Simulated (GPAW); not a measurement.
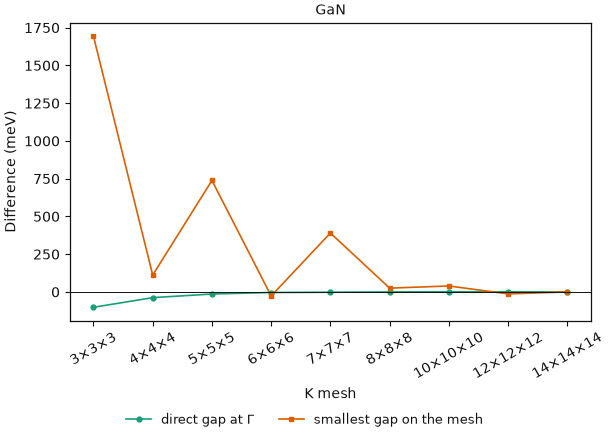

Gaps of rocksalt GaN, space group Fm-3m, 2 atoms in the primitive cell (cubic a = 4.270 Å) as the k mesh is raised, all else fixed. The plot shows differences from the last run. Method: PBE, GPAW PAW data sets (gpaw-data 1.2.1), no spin polarisation, no spin-orbit coupling, 800 eV cutoff, Fermi-Dirac smearing of 0.05 eV (GPAW 26.7.0).

> Which k mesh is enough for 10 meV?

The direct gap at Γ starts −102 meV from the last run and stays within 10 meV of it from 6×6×6 on. The smallest gap on the mesh also hangs on how near the points fall to the band edges: over the last three meshes it lies between 0.404 and 0.457 eV, so it isn't settled to 10 meV.

| k mesh | direct gap at Γ (eV) | smallest gap on the mesh (eV) |
| --- | --- | --- |
| 3×3×3 | 2.234 | 2.111 |
| 4×4×4 | 2.298 | 0.529 |
| 5×5×5 | 2.322 | 1.156 |
| 6×6×6 | 2.332 | 0.391 |
| 7×7×7 | 2.334 | 0.808 |
| 8×8×8 | 2.336 | 0.443 |
| 10×10×10 | 2.337 | 0.457 |
| 12×12×12 | 2.337 | 0.404 |
| 14×14×14 | 2.336 | 0.418 |

LDA, GGA and most meta-GGA functionals understate gaps. The usual form of GaN is wurtzite. The potentials hold the d shell of Ga in the core, which widens gaps.

Cost: 9 timed runs behind this took 2.3 to 10 s of wall time each (median 3.4 s), on one thread of AMD EPYC 9R45 (Zen 5). The hosts were shared with other jobs.
